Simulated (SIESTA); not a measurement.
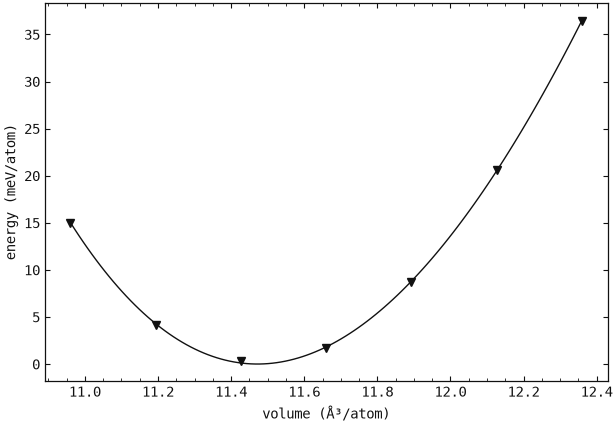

Method: DFT in numerical atomic orbitals with pseudopotentials, collinear spins; energies at scaled volumes of the given cell, shape and fractions fixed, counted from the fit's minimum, third-order Birch-Murnaghan fit (SIESTA 5.4.2). Level: PBE, collinear spin.

```tsv
setting	value
k mesh	9×9×9
occupations	Fermi–Dirac
smearing width	0.05 eV
potentials	PseudoDojo 0.4 standard, converted to PSML, two zetas on semicore shells
program settings	basis DZP, mesh cutoff 800 Ry
```

Structure:
```
Co Fe
1.0
     2.85700    0.00000    0.00000
     0.00000    2.85700    0.00000
     0.00000    0.00000    2.85700
Co Fe
1 1
Cartesian
  0.0000 0.0000 0.0000
  1.4285 1.4285 1.4285
```

Figure. Energy against volume for FeCo, space group Pm-3m (No. 221).

A third-order Birch–Murnaghan fit gives V0 = 11.47 Å³/atom, B0 = 194 GPa and B′ = 4.3. The energy is 15.00 meV/atom at volume 10.96 Å³/atom and 36.48 meV/atom at 12.36 Å³/atom; the lowest computed point is at volume 11.43 Å³/atom (0.31 meV/atom), and no other minimum shows.

Limits of the calculation: mulliken charges mean little with such far-reaching orbitals; short basis over semicore shells.

Cost: the PBE equation of state behind this (2 atoms in its input) took 10 min of wall time on one thread of Arm Neoverse V2. The host was shared with other jobs.
